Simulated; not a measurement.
Input

```
crystal:
  lattice:
    - [2.708294587, 0.0, 0.0]
    - [-1.3541472935, 2.3454519133, 0.0]
    - [0.0, 0.0, 9.3530207388]
  atoms:
    - { symbol: Pt, position: [0.5964954124, 0.2889921983, 0.375] }
    - { symbol: Pt, position: [0.5964954124, 0.2889921983, 0.875] }
    - { symbol: Pt, position: [0.4035045876, 0.7110078017, 0.125] }
    - { symbol: Pt, position: [0.4035045876, 0.7110078017, 0.625] }
basis:
  ecutwfc: 420
kpoints:
  mp_grid: { grid: [18, 18, 6] }
hamiltonian:
  xc: lda
  pseudopotentials: { kind: paw, paw: { folder: soft_1 } }
scf:
  occupations: { method: gaussian, width: 0.15 }
output:
  forces: true
  stress: true
  eigenvalues: true
  write_density: true
  write_potential: true
  elf: true
  volumetric_format: npy
```

Launched as:

```sh
dft run input.yaml --threads 4 --pin off --max-ram 8192MiB --backend cpu --events-out ev --progress --plain --runs-dir out
```

Space group P2₁/m; a point of a scan over the structure, not its minimum; a cell that goes back to a database of computed crystals (as listed there, or changed since), not necessarily the ambient phase; PAW files of the earlier set (soft_1).

Level of theory: DFT LDA, scalar-relativistic, plane waves, PAW.

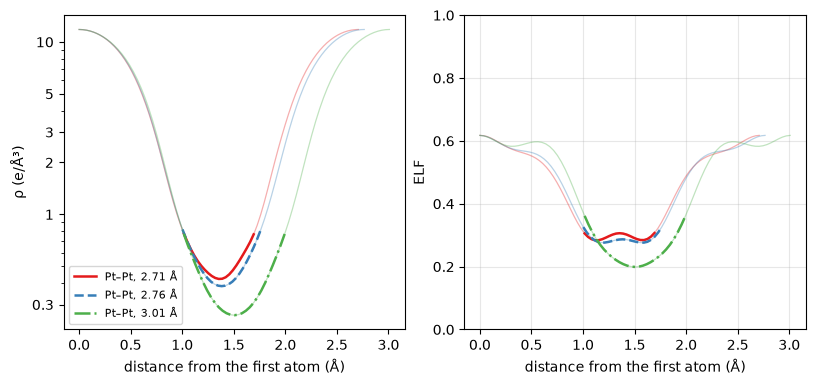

Pt. Valence electron density and ELF along straight lines between neighbouring atoms. Thin, pale parts lie inside the atomic spheres.

In a PAW calculation such maps are meaningful between the atoms, not at the nuclei.

**What can be read from the curves?**

Pt–Pt (2.71 Å): ρ is about 0.42 e/Å³ halfway; the ELF is about 0.30 at the midpoint; no shared electron pair shows on this line.
Pt–Pt (2.76 Å): ρ is about 0.38 e/Å³ halfway; the ELF is about 0.30 at the midpoint; no shared electron pair shows on this line.
Pt–Pt (3.01 Å): ρ is about 0.26 e/Å³ halfway; the ELF is about 0.20 at the midpoint; no shared electron pair shows on this line.

Timing: the LDA single point behind this (4 atoms in its input) took 26 s (wall time) on 4 threads of Arm Neoverse V1, with a peak memory of 1.2 GiB. The host was shared, and the program was a development build.
